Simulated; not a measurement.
```cif
data_structure
_symmetry_space_group_name_H-M 'P 1'
_symmetry_Int_Tables_number 1
_cell_length_a 7.6394
_cell_length_b 7.7567
_cell_length_c 8.5189
_cell_angle_alpha 72.518
_cell_angle_beta 75.431
_cell_angle_gamma 67.185
_cell_volume 438.55
loop_
_atom_site_label
_atom_site_type_symbol
_atom_site_fract_x
_atom_site_fract_y
_atom_site_fract_z
_atom_site_occupancy
Al1 Al 0.65351 0.66382 0.66549 1
Ga1 Ga 0.89842 0.41788 0.41379 1
Ga2 Ga 0.15056 0.16654 0.16300 1
Ga3 Ga 0.40169 0.91602 0.91051 1
Ga4 Ga 0.59866 0.08341 0.08709 1
Ga5 Ga 0.84926 0.83376 0.83564 1
Ga6 Ga 0.09746 0.58488 0.58648 1
Ga7 Ga 0.34896 0.33458 0.33695 1
Ga8 Ga 0.46596 0.71537 0.33184 1
Ga9 Ga 0.71432 0.46558 0.07879 1
Ga10 Ga 0.96372 0.21620 0.82915 1
Ga11 Ga 0.21797 0.96379 0.58001 1
Ga12 Ga 0.78435 0.03328 0.42148 1
Ga13 Ga 0.03539 0.78545 0.16941 1
Ga14 Ga 0.28871 0.53614 0.91778 1
Ga15 Ga 0.53594 0.28833 0.67005 1
O1 O 0.50624 0.49547 0.75469 1
O2 O 0.75088 0.24092 0.50660 1
O3 O 0.99915 0.99213 0.25643 1
O4 O 0.25136 0.74187 0.00645 1
O5 O 0.74986 0.25671 0.99468 1
O6 O 0.00084 0.00855 0.74273 1
O7 O 0.24689 0.75988 0.49212 1
O8 O 0.50033 0.50931 0.24409 1
O9 O 0.41342 0.93440 0.15174 1
O10 O 0.66475 0.68107 0.89582 1
O11 O 0.90502 0.44046 0.65522 1
O12 O 0.16282 0.18562 0.40272 1
O13 O 0.83106 0.81217 0.59893 1
O14 O 0.08582 0.56543 0.34863 1
O15 O 0.33755 0.31597 0.09679 1
O16 O 0.58737 0.06520 0.84686 1
O17 O 0.07513 0.60171 0.81655 1
O18 O 0.32258 0.35115 0.56898 1
O19 O 0.57208 0.10069 0.31821 1
O20 O 0.82255 0.84876 0.06768 1
O21 O 0.17713 0.14918 0.93121 1
O22 O 0.43342 0.88863 0.68129 1
O23 O 0.67281 0.64915 0.44180 1
O24 O 0.92608 0.40055 0.18234 1
```

The calculation used DFT PBE, scalar-relativistic, plane waves, PAW.

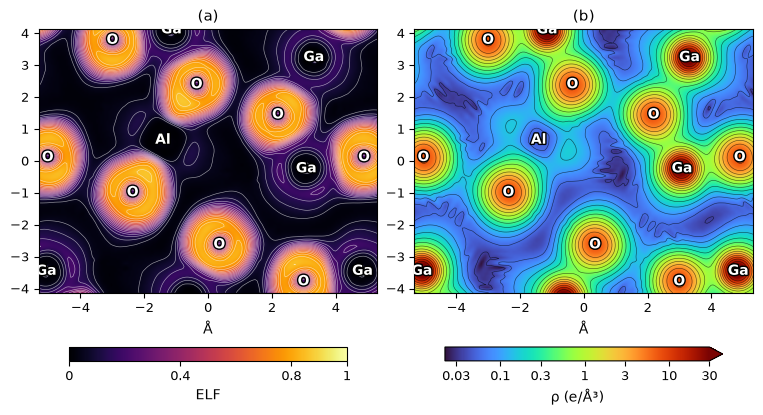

AlGa15O24 (cell with a defect). (a) electron localisation function; (b) valence pseudo-density on the (111) plane of the calculation cell.

In a PAW calculation such maps are meaningful between the atoms, not at the nuclei.

Interpret the plot.

The plane passes through Al, Ga and O nuclei. Ga–O (1.86 Å): ρ is about 0.8 e/Å³ halfway; the ELF peaks at about 0.80 in the valence shell of O, 0.6 Å from its nucleus, and is about 0.40 at the midpoint. Al–O (1.91 Å): the density is about 0.59 e/Å³ at the midpoint; the ELF peaks at about 0.85 in the valence shell of O, 0.7 Å from its nucleus, and is about 0.80 at the midpoint. Ga–O (1.90 Å): ρ is about 0.74 e/Å³ halfway; the ELF peaks at about 0.80 in the valence shell of O, 0.6 Å from its nucleus, and is about 0.35 at the midpoint. Al–O (2.03 Å): ρ at the midpoint is about 0.45 e/Å³; the ELF peaks at about 0.85 in the valence shell of O, 0.7 Å from its nucleus, and is about 0.75 at the midpoint. Between the atoms the lowest density in this plane is 0.02 e/Å³. The ELF also peaks beside O, away from the bonds: lone-pair regions.

The PBE relaxation behind this (40 atoms in its input) took 68 s of wall time on 8 threads of Arm Neoverse V1, with a peak memory of 2 GiB. Launch command: `dft run input.yaml --threads 8 --pin off --max-ram 16384MiB --backend cpu --events-out ev --progress --plain --runs-dir out`. The host was shared with other jobs. The program was a development build.
